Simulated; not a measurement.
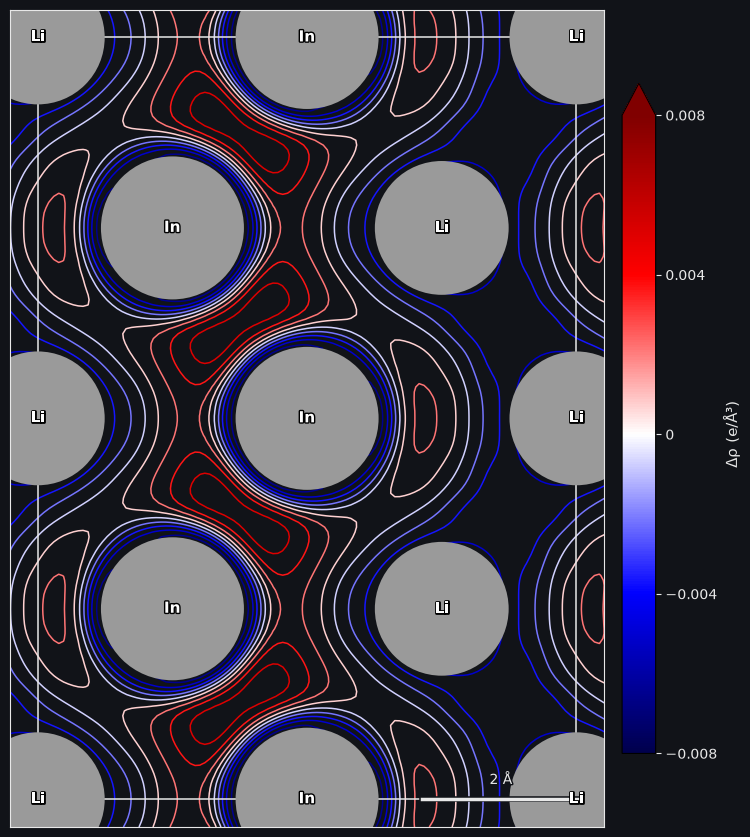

LiIn: difference of two self-consistent densities at the same geometry, ρ(r2SCAN) − ρ(PBE), on the (011) plane of the conventional cell. Grey discs cover the cores, where the PAW densities can't be compared. Cores are masked to 0.8 Å (Li) and 0.9 Å (In).

Space group Fd-3m.

Both runs: unnamed code, scalar-relativistic, plane waves and PAW, same cutoff, k-points and PAW files (made with PBE).

What differs between the two levels of theory?

Against PBE, and outside the masked cores, the largest gain, 0.006 e/Å³, lies 1.5 Å from an indium nucleus, and the largest loss lies at the edge of the masked core of In.
- Bader charges are Li +0.84 and In −0.84 e with PBE and Li +0.87 and In −0.87 e with r2SCAN. Among metals such charges hang on how the charge between the atoms is shared out.
- At this volume the pressure is 2 GPa with PBE and 1 GPa with r2SCAN.

Run times: of two timed runs behind this (inputs of 4 atoms), the shorter took 54 s of wall time and the longer 57 s, on one thread of Arm Neoverse N1. The hosts were shared, and the program was a development build.
